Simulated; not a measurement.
Input file:

```
crystal:
  lattice:
    - [3.5415277692, 0.0, 0.0]
    - [-1.7707638846, 3.0670530163, 0.0]
    - [0.0, 0.0, 22.4670602589]
  atoms:
    - { symbol: S, position: [0.6666666667, 0.3333333333, 0.200293227] }
    - { symbol: Pt, position: [0.0, 0.0, 0.2555637007] }
    - { symbol: S, position: [0.3333333333, 0.6666666667, 0.3108341745] }
    - { symbol: S, position: [0.5, 1.0, 0.4728491403] }
    - { symbol: Pt, position: [-0.1666666667, 0.6666666667, 0.5281196141] }
    - { symbol: S, position: [0.1666666667, 1.3333333333, 0.5833900879] }
basis:
  ecutwfc: 420
kpoints:
  mp_grid: { grid: [9, 9, 1] }
hamiltonian:
  xc: pbe
  pseudopotentials: { kind: paw, paw: { folder: soft_1 } }
  dispersion: d3bj
scf:
  occupations: { method: gaussian, width: 0.05 }
output:
  forces: true
  eigenvalues: true
  write_density: true
  write_potential: true
  elf: true
  volumetric_format: npy
efield:
  axis: 3
  dipole_correction: true
  ramp_width: 0.04
```

Launched as:

```sh
dft run input.yaml --threads 1 --pin off --max-ram 3072MiB --backend cpu --events-out ev --progress --plain --runs-dir out
```

A point of a scan over the structure, not its minimum; PAW files of the earlier set (soft_1).

Computed with DFT PBE+D3(BJ), scalar-relativistic, plane waves, PAW.

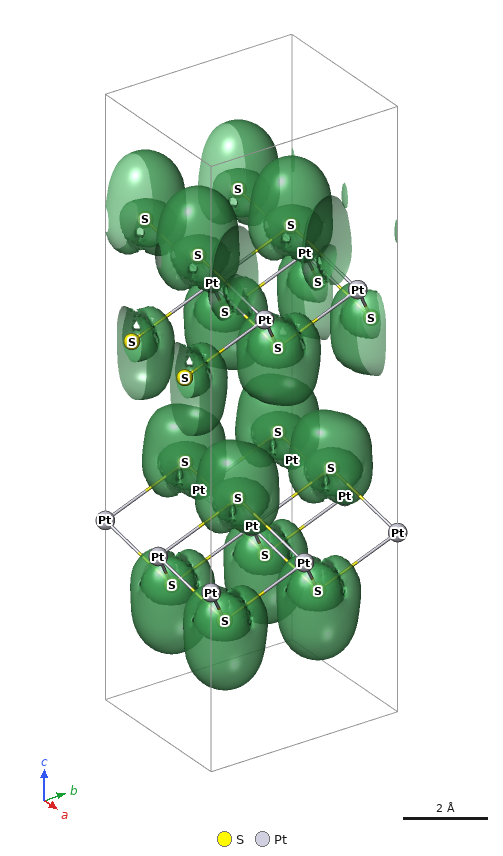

PtS2 (slab). Isosurface of the ELF at 0.75 (green), seen at an oblique angle. Only the valence region is drawn (cores and ρ < 0.01 e/Å³ removed). Sticks mark near contacts.

In a PAW calculation such maps are meaningful between the atoms, not at the nuclei.

### Describe the localisation domains.

The surface consists of four regions wrapped around S (the valence shell of each), counted in one cell of 6 atoms. Counts are for one cell; the picture repeats the cell along the surface.

Values along the shortest contacts:
Pt–S (2.39 Å): the ELF peaks at about 0.90 in the valence shell of S, 0.8 Å from its nucleus, and is about 0.45 at the midpoint.

Cost: the PBE+D3(BJ) single point behind this (6 atoms in its input) needed 32 s (wall time) on one thread of Arm Neoverse V1, with a peak memory of 0.47 GiB. The host was shared, so the time is rough. The program was a development build.
